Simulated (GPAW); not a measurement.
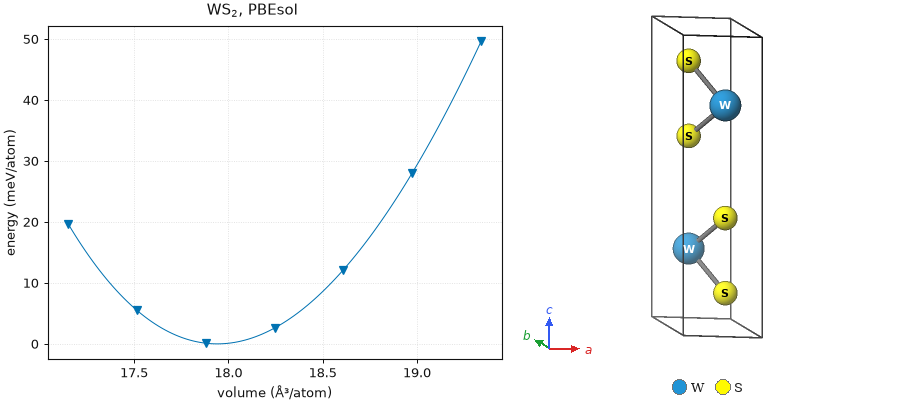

Plotted: energy against volume for WS₂, space group P6_3/mmc (No. 194). The conventional cell is drawn beside the plot.

The given structure:
```xyz
6
Lattice="3.1800 0.0000 0.0000 -1.5900 2.7540 0.0000 0.0000 0.0000 12.5000" Properties=species:S:1:pos:R:3 pbc="T T T"
W     1.5900    0.9180    9.3750
W     0.0000    1.8360    3.1250
S     1.5900    0.9180    4.6875
S     0.0000    1.8360   10.9375
S     1.5900    0.9180    1.5625
S     0.0000    1.8360    7.8125
```

Computed with GPAW 26.7.0: PAW DFT in plane waves, on a grid or in atomic orbitals, no spin polarisation; energies at scaled volumes of the given cell, shape and fractions fixed, counted from the fit's minimum, third-order Birch-Murnaghan fit. Level: PBEsol.

- k mesh: 10×10×3
- occupations: Fermi–Dirac
- smearing width: 0.05 eV
- potentials: PAW data sets made by gpaw setup for the functional
- wave cutoff: 600 eV
- program settings: basis pw

This calculation gives: equilibrium volume 17.94 Å³/atom and bulk modulus 167 GPa.

Now W is replaced by Mo on all its sites, which gives MoS₂ in the same structure. What happens?

The equilibrium volume falls from 17.94 to 17.51 Å³/atom (−2.4 %) and the bulk modulus falls from 167 to 156 GPa (−6.6 %).

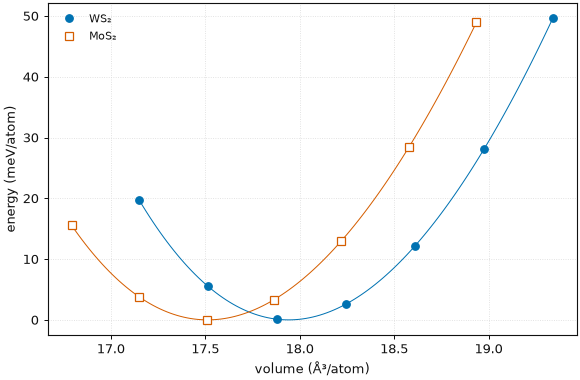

The two results together.

For both, limits of the calculation: the atomic fractions, and in a volume scan the shape, are frozen while scaling, which makes layered, chain and framework solids too stiff.

V0 and the bulk modulus come from third-order Birch–Murnaghan fits.

Time and hardware: of two timed runs behind this (PBEsol equation of state; inputs of 6 atoms), the shorter needed 3.3 min of wall time and the longer 3.9 min, on 4 MPI ranks of Arm Neoverse V1 or Arm Neoverse V2. The hosts were shared with other jobs, which can slow a run.
